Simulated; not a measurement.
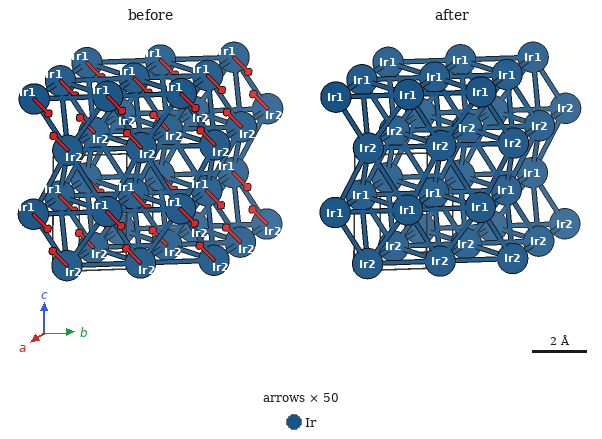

The structure of solid Ir (set up in P-1) before (left) and after (right) a relaxation, at one scale. The red arrows give the displacements (the part carried along by the change of the cell is left out), magnified 50 times.

Style: ball-and-stick. Shown: the cell of the calculation, repeated 3 × 3 × 2 with one cell outlined, slightly off an axis.

Case: all atoms moved at random, sigma 0.05 Å for each component, cell strained at random, sigma 0.01; relaxed back.

The calculation used DFT PBE, scalar-relativistic, plane waves, PAW.

Input
```yaml
crystal:
  lattice:
    - [2.7576401357, -0.0070894571, -0.0268419873]
    - [-1.3849597178, 2.4128247988, 0.0060639188]
    - [-0.0434974853, -0.0137665154, 4.4449879172]
  atoms:
    - { symbol: Ir, position: [0.6742345053, 0.3311476347, 0.75431845] }
    - { symbol: Ir, position: [0.3257654947, 0.6688523653, 0.24568155] }
basis:
  ecutwfc: 420
kpoints:
  mp_grid: { grid: [12, 12, 8] }
hamiltonian:
  xc: pbe
scf:
  occupations: { method: gaussian, width: 0.15 }
output:
  forces: true
  stress: true
  eigenvalues: true
relax:
  adjacent_minimum: "off"
  f_tol: 0.01
  max_steps: 80
  cell: { stress_tol: 0.1 }
```

Launched with:
```bash
dft run input.yaml --threads 1 --pin off --max-ram 2560MiB --backend cpu --events-out ev --progress --plain --runs-dir out
```

Q: Summarise the run.

A: The energy falls by 15.9 meV per atom in 3 accepted moves (5 points after the start). The largest force component goes from 0.54 to under 0.0001 eV/Å. The pressure goes from −3.93 to 0.01 GPa. The line search rejected the trial step at point 1 of the run, counted from 0. At 1 point the geometry stayed and the basis and grid were re-selected for the new cell (energy shift of 0.1 meV per atom at most each time). The largest moves relative to the cell, 0.031 Å, are those of Ir1 and Ir2. Ir1 goes along [−3 1 −2]. Cell: a 2.758 → 2.745 Å (−0.5 %), b 2.782 → 2.745 Å (−1.3 %), c 4.445 → 4.462 Å (+0.4 %), α 89.7° → 90.0°, β 91.1° → 90.0°. Volume −1.4 %. Some distances before and after: Ir1–Ir2 2.657 → 2.737 Å, Ir1–Ir2 (another image) 2.778 → 2.737 Å, Ir1–Ir1 2.782 → 2.745 Å, Ir1–Ir2 (another image) 2.714 → 2.737 Å. The space group (tolerance 0.01 Å) goes from P-1 (No. 2) to P6_3/mmc (No. 194).

Time and hardware: the PBE cell relaxation behind this (2 atoms in its input) took 2 min of wall time on one thread of Arm Neoverse V1, with a peak memory of 0.56 GiB. The host was shared, so the time is rough. The program was a development build.
